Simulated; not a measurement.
```
S Mg
1.0
     5.09708    0.00000    0.00000
     0.00000    5.09708    0.00000
     0.00000    0.00000    5.09708
S Mg
4 4
Direct
  0.50000 0.00000 0.00000
  0.00000 0.50000 0.00000
  0.00000 0.00000 0.50000
  0.50000 0.50000 0.50000
  0.00000 0.00000 0.00000
  0.50000 0.50000 0.00000
  0.50000 0.00000 0.50000
  0.00000 0.50000 0.50000
```

Space group Fm-3m; computed pressure about 6 GPa in this cell.

These are results of an electronic-structure code, Kohn-Sham DFT of a periodic cell, PBE0, built-in PAW, not measurements.

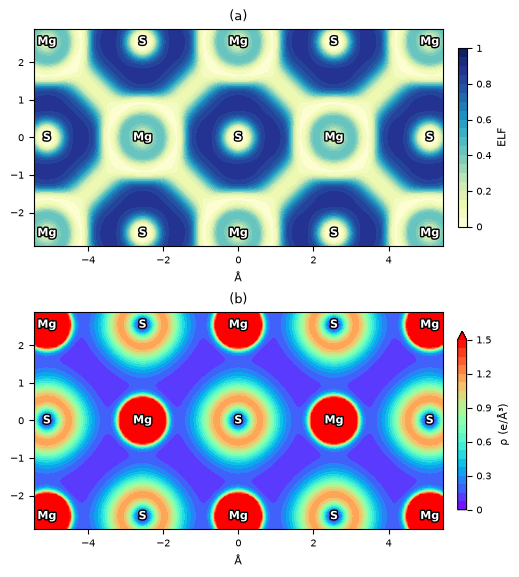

MgS. (a) ELF; (b) valence electron density on the (001) plane of the conventional cell.

Core electrons are frozen (PAW), and the valence fields are smoothed inside the atomic spheres.

### Interpret the plot.

- Atoms in the plane: S and Mg.
- Mg–S (2.55 Å): the density is about 0.3 e/Å³ at the midpoint; the ELF peaks at about 0.90 in the valence shell of S, 0.9 Å from its nucleus, and falls to about 0.05 next to Mg: a closed-shell, largely ionic contact.
- Between the atoms the lowest density in this plane is 0.09 e/Å³.

### Does the calculation make it a metal, or give it a gap?

It is gapped, with a Kohn–Sham gap of 4.7 eV on the k-point mesh, an upper bound to the gap of this method.

Cost: a run of the PBE0 single point behind this (2 atoms in its input) took 3.6 s (wall time) on 2 threads of Arm Neoverse V1, with a peak memory of 0.44 GiB. Launch command: `dft run input.yaml --threads 2 --pin off --max-ram 5632MiB --backend cpu --events-out ev --progress --plain --runs-dir out`. The host was shared, and the program was a development build.
